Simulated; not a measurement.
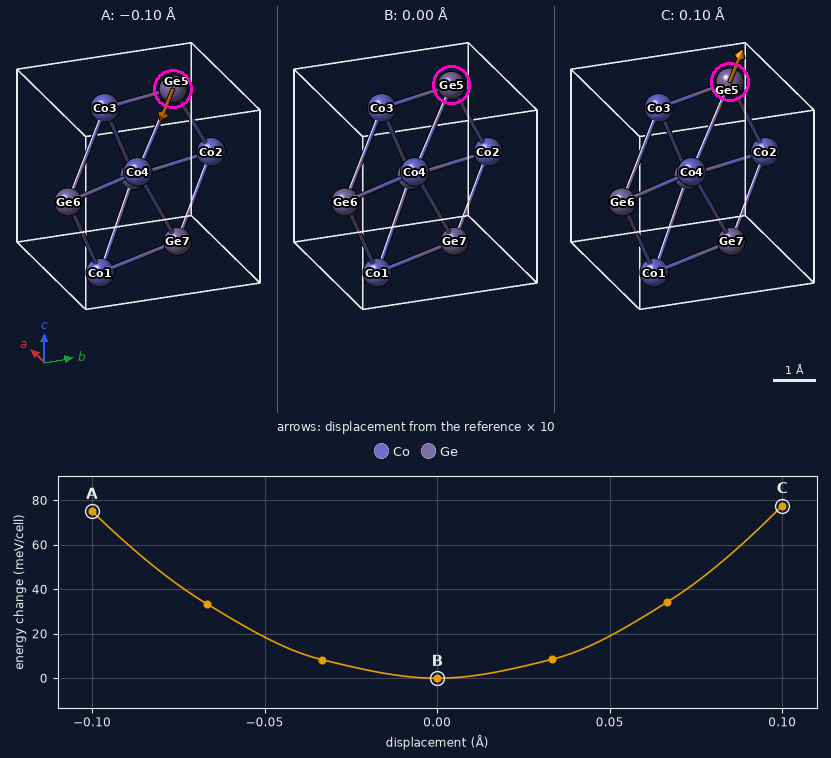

Energy scan for solid CoGe (P2_13), in which a Ge atom (one in each cell of 8 atoms) is moved towards the nearest copy of atom 1 (Co) at 2.360 Å, all else fixed. The lettered frames are marked on the plot. Style: ball-and-stick. Shown: the cell of the calculation, from a free direction. The ringed atoms are those of the scanned coordinate. Orange arrows: displacements from the reference.

The calculation used DFT PBEsol, scalar-relativistic, plane waves, PAW. (plane-wave cutoff 420 eV; k-point mesh 10 × 10 × 10; occupations gaussian; smearing width 0.15 eV; no spin polarisation). Energies (free energies at the smearing named) are counted from the relaxed crystal.

**Read off the main features of the energy profile.**

The lowest computed point lies at the displacement 0.00 Å (0.0 meV/cell). At the ends of the scan the energy is 75.1 meV/cell (−0.10 Å) and 77.7 meV/cell (0.10 Å). A fit over the points gives a curvature at zero of about 15 eV/Å². The well is nearly symmetric. At the highest point the shortest interatomic distance is 2.26 Å, against 2.36 Å in the reference. The distortion takes the space group from P2_13 to R3.

The computed points:

```tsv
displacement (Å)	energy change (meV/cell)
−0.1000	75.1
−0.0667	33.4
−0.0333	8.3
0.0000	0.0
0.0333	8.5
0.0667	34.3
0.1000	77.7
```

Limits of the set-up: an element that often carries a moment was run without spin polarisation.

Timing: 7 of the runs behind this (PBEsol single point; inputs of 8 atoms) took 26 to 35 s of wall time each (median 26 s), on 2 threads of Arm Neoverse V1 or Intel Xeon 6975P-C (Granite Rapids). Launch command: `dft run input.yaml --threads 2 --pin off --max-ram 5120MiB --backend cpu --events-out ev --progress --plain --runs-dir out`. The hosts were shared, and the program was a development build.
